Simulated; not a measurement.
**Single-point calculation of C (part 1 of 3)**

- system: C (slab, 7 atoms in the cell)
- method: DFT, PBE, dispersion d3bj, plane waves, PAW, spin-polarised

The structure derives from an entry of the Crystallography Open Database. Some settings of this run were made unusual or wrong on purpose.

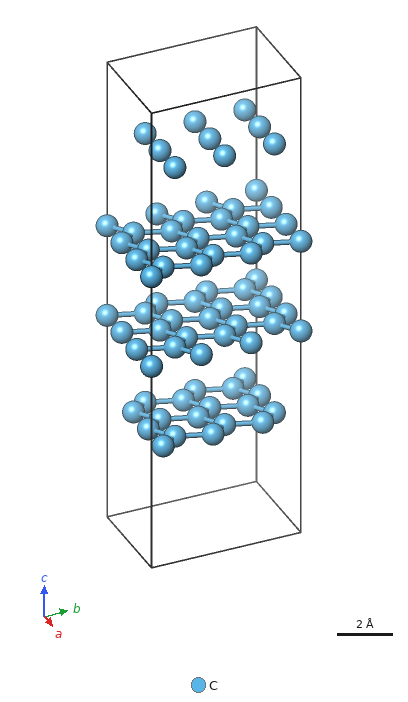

**Figure 1.** The input geometry (ball-and-stick view of the 3 × 3 repeat of the cell, with the vacuum cut short, seen slightly off an axis). An atom can appear more than once, as a periodic image.

**What the run reported**

```csv
quantity,value
outcome,converged
electrons treated,28
free energy,−1751.8160 eV
Fermi energy,0.214 eV
gap on the k-point mesh,0.05 eV
net moment of the cell,0.03 μB
integrated absolute moment,0.03 μB
largest force (length of the vector),0.014 eV/Å
hardware,"1 thread of Arm Neoverse N1, 24 GiB of memory available, shared host"
wall time,84 s
peak memory,0.35 GiB
```

**Remarks**

A setting was made wrong on purpose: a spin that needn't suit the system (`magnetization`). The run converged; whether the setting changed the result can't be told without a sound run beside it. Notes on the run: no lower state was ruled out.

**Input**
```yaml
crystal:
  lattice:
    - [2.4650495083, 0.0, 0.0]
    - [-1.2325247542, 2.1347954958, 0.0]
    - [0.0, 0.0, 25.6987123419]
  atoms:
    - { symbol: C, position: [0.6666666667, 0.3333333333, 0.3307558716] }
    - { symbol: C, position: [0.3333333333, 0.6666666667, 0.3308185209] }
    - { symbol: C, position: [0.3333333333, 0.6666666667, 0.4614790487] }
    - { symbol: C, position: [0.0, 0.0, 0.4615069085] }
    - { symbol: C, position: [0.0, 0.0, 0.5929175298] }
    - { symbol: C, position: [0.6666666667, 0.3333333333, 0.5929546774] }
    - { symbol: C, position: [0.3333333333, 0.6666666667, 0.7248795158], spin: 2.0 }
basis:
  ecutwfc: 420
kpoints:
  mp_grid: { grid: [12, 12, 1] }
hamiltonian:
  xc: pbe
  dispersion: d3bj
scf:
  occupations: { method: gaussian, width: 0.05 }
  max_iter: 100
output:
  forces: true
  eigenvalues: true
magnetization:
  spin_polarized: true
  initial_magnetization: 7
efield:
  axis: 3
  dipole_correction: true
  ramp_width: 0.04
```

Launched with:
```bash
dft run input.yaml --threads 1 --pin off --max-ram 2560MiB --backend cpu --events-out ev --progress --plain --runs-dir out
```

**Output**
```
Engine: dft, aarch64-unknown-linux-gnu
Pseudopotentials: kind: paw
Pseudopotential: C, paw, valence charge 4, recommended cutoff 420 eV (normal), C.paw
Functional definition: PBE
  parameter kappa = 0.804
  parameter beta = 0.06672455060314922
  exchange = pbe_x(kappa = kappa, mu = beta*pi^2/3)
  correlation = pbe_c(beta = beta)
Crystal: 7 atoms, lattice volume = 135.236 Å³
Basis set: ecut = 420 eV, 2551 PW (Γ), exchange–correlation on 36×36×360 points (8 copies of the dense FFT grid, shifted against one another)
Bands: 25, of which v1, the nominal top of the filled ones, is band 14 counted from 1 (13 counted from 0)
Symmetry: 6 space group operations
k-points: 19 of 144 (time reversal used)
Non-local potential: C, projectors of the file, l = 0: 2, l = 1: 2, l = 2: 1
PAW form: soft (Blöchl's): semilocal exchange-correlation on the pseudo side does not see the compensation charge
PAW one-centre angular grid: C, 110 points (default); XC on 64 Gauss nodes
Initial density: superposition of atomic densities (neutral atoms: chi_scale 0, normalization atom)
Starting moments: Σ|m| = 7 μB on 7 of 7 sites
Initial wavefunctions: pseudopotential atomic-orbital guess
Functional: x = pbe(κ = 0.804, μ = 0.2195149727645171), c = pbe(β = 0.06672455060314922)
```
